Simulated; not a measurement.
**A series of single points on MgO**

System: MgO (P1, 4 atoms in the cell).
Method: DFT r2SCAN, scalar-relativistic, plane waves, PAW, no spin polarisation.

The 8 runs differ only in the geometry, by a shift of atoms along one path in a fixed cell. The shift s is measured from run 5: Mg1 moves along the Cartesian direction (0.58, 0.58, 0.58), and Mg2 with it in fixed proportion. The structure derives from a Materials Project entry.

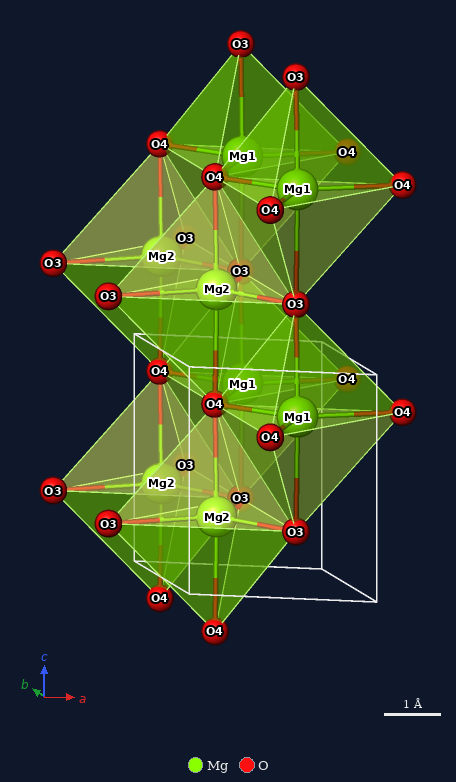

Figure 1. The structure of run 5 (polyhedral view of the cell of the calculation, repeated 1 × 2 × 2, seen slightly off an axis; polyhedra are completed across the faces of the cell; atoms are numbered from 1 in the order of the input).

### Input of run 5
```yaml
crystal:
  lattice:
    - [3.4863778627, 0.0, 0.0]
    - [-1.7431889314, 3.0192917963, 0.0]
    - [0.0, 0.0, 4.17804122]
  atoms:
    - { symbol: Mg, position: [0.6764621152, 0.3405040994, 0.7551820061] }
    - { symbol: Mg, position: [0.3431287819, 0.6738374327, 0.2551820061] }
    - { symbol: O, position: [0.6666666667, 0.3333333333, 0.25] }
    - { symbol: O, position: [0.3333333333, 0.6666666667, 0.75] }
basis:
  ecutwfc: 500
kpoints:
  mp_grid: { grid: [6, 6, 6] }
hamiltonian:
  xc: r2scan
scf:
  occupations: { method: cold, width: 0.02 }
output:
  forces: true
  stress: true
  eigenvalues: true
```

Command:
```bash
dft run input.yaml --threads 1 --pin off --max-ram 2560MiB --backend cpu --events-out ev --progress --plain --runs-dir out
```

Run 2 differs from it as follows:
```diff
-    - { symbol: Mg, position: [0.6764621152, 0.3405040994, 0.7551820061] }
-    - { symbol: Mg, position: [0.3431287819, 0.6738374327, 0.2551820061] }
+    - { symbol: Mg, position: [0.6536060686, 0.3237723119, 0.7430906585] }
+    - { symbol: Mg, position: [0.3202727352, 0.6571056453, 0.2430906585] }
```

### Results, with one run withheld

| run | shift s of Mg1 (Å) | free energy per atom, from the lowest run given (meV) | pressure (GPa) | gap on the mesh (eV) | force along the path (eV/Å) |
| --- | --- | --- | --- | --- | --- |
| 1 | −0.1375 | 19.24 | 0.97 | 4.10 | 1.568 |
| 2 | −0.0875 | ? | ? | ? | ? |
| 3 | −0.0250 | 0.00 | 0.13 | 4.10 | −0.195 |
| 4 | −0.0125 | 0.91 | 0.17 | 4.10 | −0.390 |
| 5 | 0.0000 | 2.44 | 0.23 | 4.10 | −0.585 |
| 6 | 0.0250 | 7.32 | 0.45 | 4.10 | −0.977 |
| 7 | 0.0375 | 10.68 | 0.60 | 4.10 | −1.173 |
| 8 | 0.0500 | 14.65 | 0.77 | 4.10 | −1.370 |

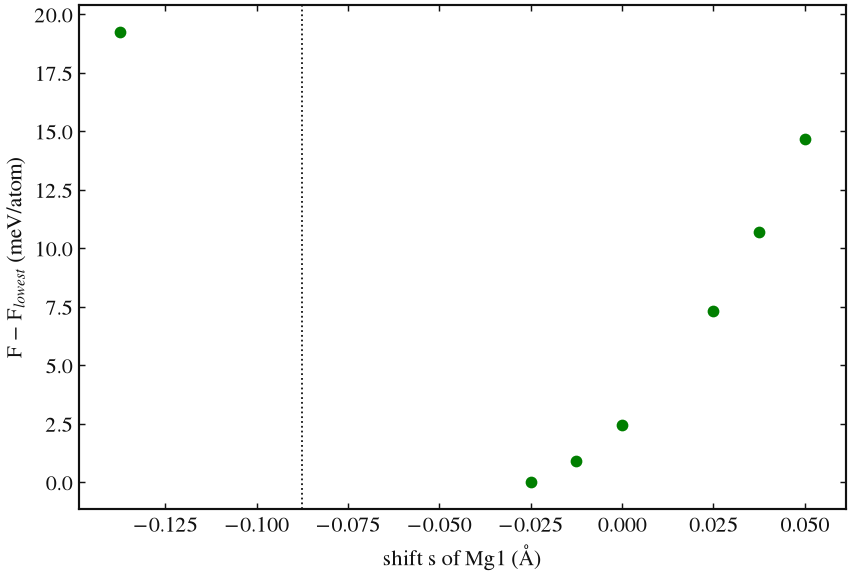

Figure 2. Free energy per atom of the runs given; the dotted line marks run 2.

Estimate the energy of run 2 from the others.

A cubic polynomial in the coordinate, fitted to the 7 runs given, misses them by under 0.01 meV per atom. With x = s + 0.0089, it reads F = 1.2893 + 111.62 x + 1955.3 x² + 14.489 x³ (meV per atom). At run 2 it gives 4.59 meV per atom, and the run itself gives 4.57. The slope of the fit gives a force −dF/ds of 0.782 eV/Å along the path (summed over the atoms that move), and the printed forces give 0.781 eV/Å. The fit has its minimum at s = −0.0375 Å.

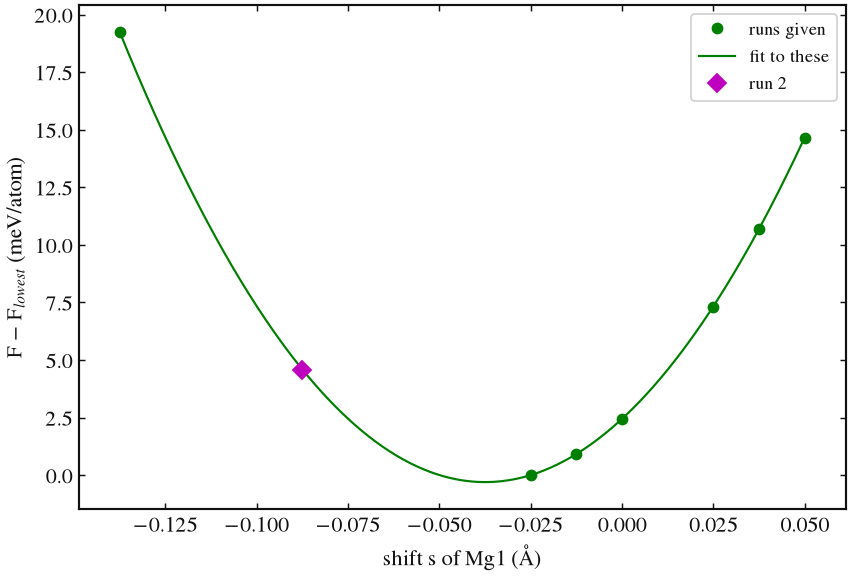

Figure 3. The fit and the withheld run.

### Output, shortened to warnings, some set-up lines, iterations and results (run 2)
```
Basis set: ecut = 500 eV, 1131 PW (Γ), exchange–correlation on 108×108×128 points (64 copies of the dense FFT grid, shifted against one another)
Symmetry: 1 space group operations
k-points: 112 of 216 (time reversal used)
Initial density: superposition of atomic densities (neutral atoms: chi_scale 0, normalization atom), corrected by the library's trained network
[...]
SCF iter   1: F=—  HF=-4996.260198 eV  |F-HF|=—  |Δ(HF+E_count)|=         —  Δρ=9.25e-3  dr2=2.05e-2  dr2_τ=1.40e-1  ethr=1.77e-3  ⟨swp⟩=6.0  Hψ=10901  notcnv=0
SCF iter   2: F=—  HF=-4996.402126 eV  |F-HF|=—  |Δ(HF+E_count)|=   1.42e-1  S|Δr|=    0.00e0  Δρ=4.68e-3  dr2=5.94e-3  dr2_τ=3.61e-4  ethr=6.40e-5  ⟨swp⟩=3.0  Hψ=5824  …
SCF iter   3: F=—  HF=-4996.402298 eV  |F-HF|=—  |Δ(HF+E_count)|=   1.72e-4  S|Δr|=    0.00e0  Δρ=1.62e-3  dr2=4.03e-4  dr2_τ=7.39e-5  ethr=1.85e-5  ⟨swp⟩=2.4  Hψ=3722  …
SCF iter   4: F=—  HF=-4996.402328 eV  |F-HF|=—  |Δ(HF+E_count)|=   2.98e-5  S|Δr|=    0.00e0  Δρ=5.25e-4  dr2=1.35e-4  dr2_τ=2.04e-5  ethr=1.26e-6  ⟨swp⟩=2.0  Hψ=3506  …
SCF iter   5: F=—  HF=-4996.402299 eV  |F-HF|=—  |Δ(HF+E_count)|=   2.93e-5  S|Δr|=    0.00e0  Δρ=9.83e-5  dr2=2.39e-6  dr2_τ=3.94e-7  ethr=4.21e-7  ⟨swp⟩=2.0  Hψ=3050  …
SCF iter   6: F=—  HF=-4996.402301 eV  |F-HF|=—  |Δ(HF+E_count)|=   2.11e-6  S|Δr|=    0.00e0  Δρ=1.83e-5  dr2=8.16e-8  dr2_τ=8.48e-9  ethr=3.13e-10  ⟨swp⟩=3.1  Hψ=9851  …
SCF iter   7: F=-4996.402301 eV  HF=-4996.402301 eV  |F-HF|=3.80e-9  |Δ(HF+E_count)|=   2.97e-8  S|Δr|=    0.00e0  Δρ=5.15e-6  dr2=1.18e-8  dr2_τ=4.00e-10  ethr=2.55e-10  …
SCF 1 converged in 7 iterations: F = -4996.402301 eV  dr2 = 1.18e-8
SCF converged after 7 iterations
Stability not checked: this state was not tested for a lower state beside it, because cold or Methfessel-Paxton smearing, or corrected tetrahedra, fill the levels in a way that the test cannot read (fill_not_monotonic; see scf.lower_state_search)
Free energy (F): -4996.402301 eV
Harris-Foulkes:  -4996.402301 eV  (|F-HF|=3.80e-9)
Internal energy: -4996.402301 eV  (E = F + TS)
E sigma→0 (E₀):  -4996.402301 eV
Fermi energy:    7.852566 eV
Step filling:    the computed levels leave a gap of 4.0977 eV = 204.9 smearing widths at the electron count; against every level under it full and every level over it empty, smearing changes F+E_penalty+E_count by +0.00e0 meV and its σ→0 estimate by +0.00e0 meV
--- Per-component energies (eV) ---
  E_band       = -684.979738
  E_kinetic    = 511.827794
  E_local      = -3653.268898  (includes V_loc(G=0)·N_el)
  E_nonlocal   = 285.322885
  E_hartree    = 1303.610497
  E_xc         = -205.674242
  E_vxc        = -297.174384  (∫ρ·V_xc dr)
  E_paw        = -911.670753  (= ΣΔE_a)
  E_vpaw       = -158.381226  (= ΣTr[D̂ρ^β])
  E_aug_tail   = 0.002085  (compensation charges beyond the density's cutoff)
  E_vtau       = 19.471541  (kinetic-family band-sum trace: ∫τ·v_τ [+ j·A + Jᵃ·Aᵃ] dr)
  E_ewald      = -2326.435370
  E_core_change = -0.116298  (= ΣΔE_core)
  E_smearing   = -0.000000  (= −TS)
  E_closure    = 0.000000  (closes the sum)
  Σ components = -4996.402301   (vs F -4996.402301, Δ=0.00e0)
--- Forces (eV/Å), atoms counted from 1 ---
  atom   1  Mg     0.23598313     0.26088971     0.15443935
  atom   2  Mg     0.28581358     0.26098200     0.15439921
  atom   3  O     -0.28621157    -0.26086641    -0.15431756
  atom   4  O     -0.23557860    -0.26087582    -0.15436751
  max |Σ_I F_I| component: 1.53e-4 eV/Å
--- Stress (GPa, compression-positive) ---
        0.172277       0.090604      -0.056553
        0.090603       0.171747      -0.056545
       -0.056556      -0.056549       0.637853
  P = ⅓ Tr σ = 0.3273 GPa (3.273 kbar)
```

Timing: 8 timed runs behind this (r2SCAN single point; inputs of 4 atoms) took 30 to 31 s of wall time each (median 30 s), on one thread of AMD EPYC (Zen 3). The hosts were shared, so the times are rough. The program was a development build.
